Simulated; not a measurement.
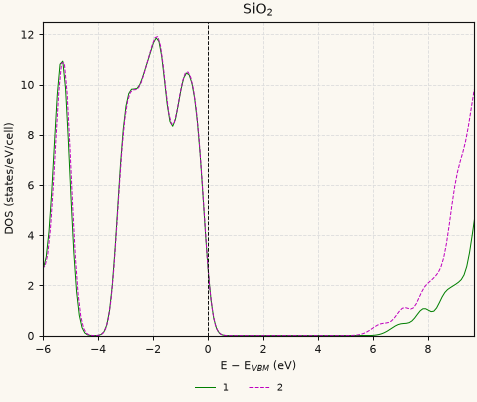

Total densities of states of SiO2, space group P4_32_12, 12 atoms in the cell (a = 4.976 Å, c = 6.901 Å (tetragonal axes)), by two methods on the same cell. The DOS curves are built from the levels of the k mesh with Gaussians 0.55 eV wide, which also blur the band edges; ripples of that width can come from the mesh. Each is counted from its own valence-band top.

**Which curve is which? The methods: PBEsol, r2SCAN.**

1 is r2SCAN; 2 is PBEsol. r2SCAN gives a gap of 6.35 eV and PBEsol gives a gap of 5.67 eV.

Settings. r2SCAN: built-in PAW, no spin polarisation, no spin-orbit coupling, 6×6×4 k mesh, 500 eV cutoff, Fermi-Dirac smearing of 0.05 eV. PBEsol: built-in PAW, no spin polarisation, no spin-orbit coupling, 6×6×4 k mesh, 420 eV cutoff, Fermi-Dirac smearing of 0.05 eV.

Gaps are the smallest over all k points computed. The PAW data sets were made with another functional. LDA, GGA and most meta-GGA functionals understate gaps. The usual form of SiO2 is α-quartz.

Wall-clock times with 12 atoms in the input: PBEsol band structure, 83 s; r2SCAN band structure, 1.8 min. They ran on 4 threads of Intel Xeon at 2.5 GHz (Skylake/Cascade Lake). The times give a sense of scale, and aren't a controlled comparison. The hosts were shared with other jobs. The program was a development build.
